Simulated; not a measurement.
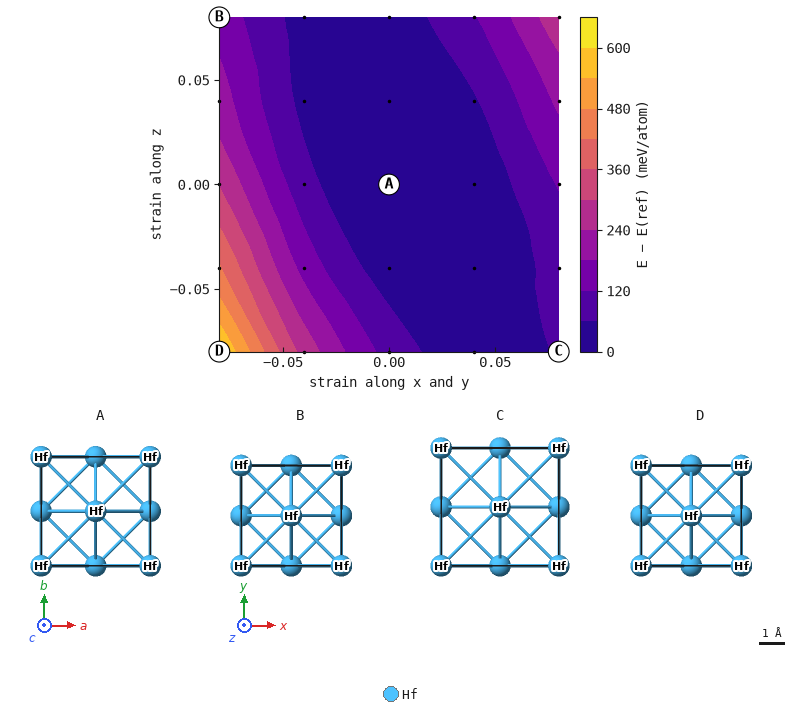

A scan of a crystal of Hf (Fm-3m): the cell is strained equally along x and y and separately along z, with the atoms kept at their fractional coordinates. x, y and z are the Cartesian axes of the input. The map is interpolated between the computed points (dots). The lettered frames are marked on it. The picture is a ball-and-stick view of the conventional cell (4 times the calculation's cell), seen along the c axis. Lengths and directions refer to the drawn axes.

The calculation used DFT r2SCAN, scalar-relativistic, plane waves, PAW. Set-up: plane-wave cutoff 500 eV; k-point mesh 18 × 18 × 18; occupations gaussian; smearing width 0.15 eV; no spin polarisation. Energies (free energies at the smearing named) are counted from the cell as listed in its source, which wasn't relaxed.

Describe the energy landscape.

In pairs of (strain along x and y; strain along z): the lowest computed point lies at (0.000, 0.000) (0 meV/atom), the highest at (−0.080, −0.080) (603 meV/atom). The valley is tilted: raising the in-plane strain is made harder by raising the strain along z. Over the ranges scanned the energy rises more along the first axis, the in-plane strain. The pressure runs from −15.5 GPa at (0.080, 0.080) to 44.0 GPa at (−0.080, −0.080). The frames lie at A (0.000, 0.000): 0 meV/atom, B (−0.080, 0.080): 154 meV/atom, C (0.080, −0.080): 63 meV/atom, D (−0.080, −0.080): 603 meV/atom.

The computed points:

Rows: strain along x and y; columns: strain along z; values in meV/atom.

```tsv
	−0.080	−0.040	0.000	0.040	0.080
−0.080	603	426	296	207	154
−0.040	279	161	85	46	37
0.000	99	32	0	1	30
0.040	34	12	19	54	115
0.080	63	81	124	190	279
```

Timing: 25 of the runs behind this (r2SCAN single point) took 8 to 31 s of wall time each (median 22 s), on one thread of Arm Neoverse V1. Launch command: `dft run input.yaml --threads 1 --pin off --max-ram 2560MiB --backend cpu --events-out ev --progress --plain --runs-dir out`. The hosts were shared, so the times are rough. The program was a development build.
